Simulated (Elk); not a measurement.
# Energy of Ga along an even scaling of the cell

System: Ga (C2/c, 2 atoms in the cell).
Method: Kohn-Sham DFT of a periodic cell, LDA, APW+lo converged, no spin polarisation (Elk 11.2.3 (patched build)).

The 7 runs differ only in the geometry, by an even scaling of the cell at fixed fractional positions. The structure derives from an entry of the Crystallography Open Database.

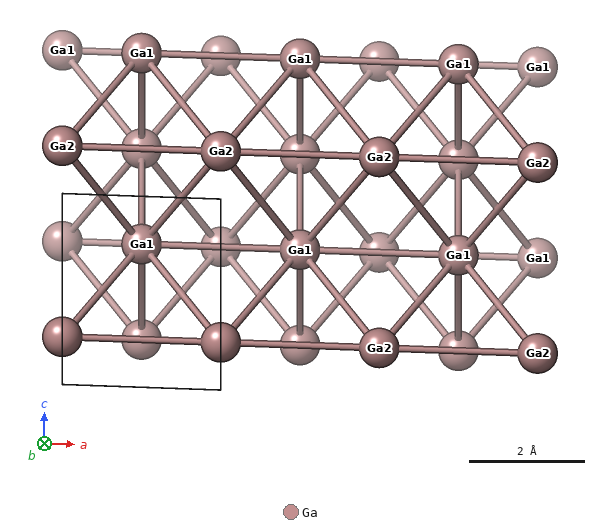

Figure 1. The structure of run 4 (ball-and-stick view of the cell 2 times as large as that of the calculation, set on its symmetry axes, repeated 3 × 1 × 2, along the b axis; atoms are numbered from 1 in the order of the input). An atom can appear more than once, as a periodic image.

## Input (elk.in) of run 4
```
tasks
  0

xctype
  3

rgkmax
  10.0

gmaxvr
  20.0

lmaxapw
  10

lmaxo
  10

nrmtscf
  1.5

nxlo
  2

lorbcnd
  .true.

nempty
  8

epspot
  1e-06

epsengy
  1e-05

maxscl
  120

stype
  3

swidth
  0.001837466

tforce
  .true.

sppath
  './'

avec
  2.61349123036 -7.60898224081 0.00000000000
  2.61349123036 7.60898224081 0.00000000000
  -0.22194359920 0.00000000000 6.29265465895

atoms
  1
  'Ga.in'
  2
  0.1310000000 0.8690000000 0.7500000000   0.000 0.000 0.000
  0.8690000000 0.1310000000 0.2500000000   0.000 0.000 0.000

ngridk
  10 10 8
```

## Species file Ga.in of run 4
```
 'Ga'                                       : spsymb
 'gallium'                                  : spname
  -31.0000                                  : spzn
   127097.2539                              : spmass
  0.359211E-06    2.3800    55.5610    500    : rminsp, rmt, rmaxsp, nrmt
  11                                        : nstsp
   1   0   1   2.00000  T                   : nsp, lsp, ksp, occsp, spcore
   2   0   1   2.00000  T
   2   1   1   2.00000  T
   2   1   2   4.00000  T
   3   0   1   2.00000  T
   3   1   1   2.00000  T
   3   1   2   4.00000  T
   3   2   2   4.00000  F
   3   2   3   6.00000  F
   4   0   1   2.00000  F
   4   1   1   1.00000  F
   1                                        : apword
    0.1500   0  F                           : apwe0, apwdm, apwve
   0                                        : nlx
   4                                        : nlorb
   0   2                                    : lorbl, lorbord
    0.1500   0  F                           : lorbe0, lorbdm, lorbve
    0.1500   1  F
   1   2                                    : lorbl, lorbord
    0.1500   0  F                           : lorbe0, lorbdm, lorbve
    0.1500   1  F
   2   2                                    : lorbl, lorbord
    0.1500   0  F                           : lorbe0, lorbdm, lorbve
    0.1500   1  F
   2   2                                    : lorbl, lorbord
    0.1500   0  F                           : lorbe0, lorbdm, lorbve
   -0.7036   0  T
```

Command:
```bash
OMP_NUM_THREADS=2 elk
```

Lattice vectors (Å) and fractional positions of run 4:
```
   1.383000   -4.026500    0.000000
   1.383000    4.026500    0.000000
  -0.117447    0.000000    3.329929
Ga  0.131000  0.869000  0.750000
Ga  0.869000  0.131000  0.250000
```

Run 2 differs from it as follows:
```diff
-  2.61349123036 -7.60898224081 0.00000000000
-  2.61349123036 7.60898224081 0.00000000000
-  -0.22194359920 0.00000000000 6.29265465895
+  2.57816945135 -7.50614555022 0.00000000000
+  2.57816945135 7.50614555022 0.00000000000
+  -0.21894399364 0.00000000000 6.20760835977
```

## Results, with one run withheld

| run | volume per atom (Å³) | free energy per atom, from the lowest run given (meV) |
| --- | --- | --- |
| 1 | 17.431 | 0.00 |
| 2 | 17.801 | ? |
| 3 | 18.172 | 8.28 |
| 4 | 18.543 | 16.31 |
| 5 | 18.914 | 26.44 |
| 6 | 19.285 | 38.38 |
| 7 | 19.656 | 51.86 |

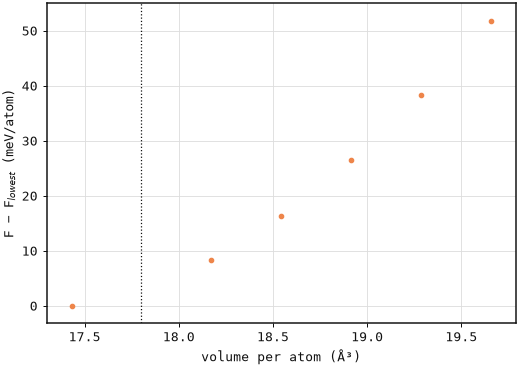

Figure 2. Free energy per atom of the runs given; the dotted line marks run 2.

Estimate the energy of run 2 from the others.

A cubic polynomial in V^(−2/3) (the Birch–Murnaghan form), fitted to the 6 runs given, misses them by under 0.01 meV per atom. With x = V^(−2/3) − 0.14223 Å⁻², it reads F = 18.842 − 5134.7 x + 3.2869e+05 x² + 2.3912e+06 x³ (meV per atom). At run 2 it gives 2.71 meV per atom, and the run itself gives 2.73. The fit has no minimum inside this range.

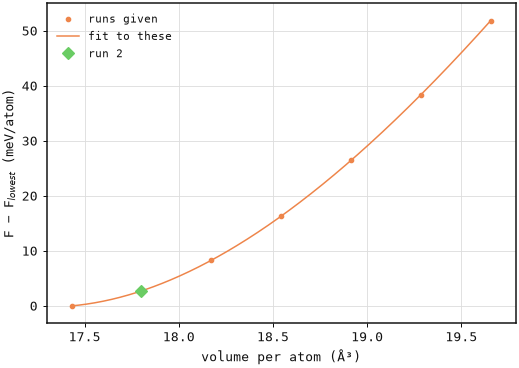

Figure 3. The fit and the withheld run.

## End of the output (run 2)
```
[...]



Charges :
 core                        :    36.00000000
 valence                     :    26.00000000
 interstitial                :    2.725521760
 muffin-tins (core leakage)
  species : 1 (Ga)
   atom 1                    :    29.63723912     (  0.8606622668E-03)
   atom 2                    :    29.63723912     (  0.8606622668E-03)
 total in muffin-tins        :    59.27447824
 total calculated charge     :    61.99827863
 total charge                :    62.00000000
 error                       :   0.1721372786E-02

┌──────────────────────────────┐
│ Self-consistent loop stopped │
└──────────────────────────────┘

Warning : core states of species 1 leak from the muffin-tin :   0.8606622668E-03

Wrote STATE.OUT

Forces :
 species :    1 (Ga)
  atom :    1
   Hellmann-Feynman          :     0.00000000    0.11538604   -0.00000000
   IBS                       :    -0.00000000   -0.11923392    0.00000000
   total force               :    -0.00000000   -0.00384788    0.00000000
   total magnitude           :     0.00384788
  atom :    2
   Hellmann-Feynman          :    -0.00000000   -0.11538604    0.00000000
   IBS                       :     0.00000000    0.11923392   -0.00000000
   total force               :     0.00000000    0.00384788    0.00000000
   total magnitude           :     0.00384788
```

The program warns: core states of species 1 leak from the muffin-tin.

Time and hardware: 7 timed runs behind this (LDA equation of state; inputs of 2 atoms) took 4.8 to 5.5 min of wall time each (median 5.1 min), on 2 threads of Arm Neoverse V1. The hosts were shared with other jobs.
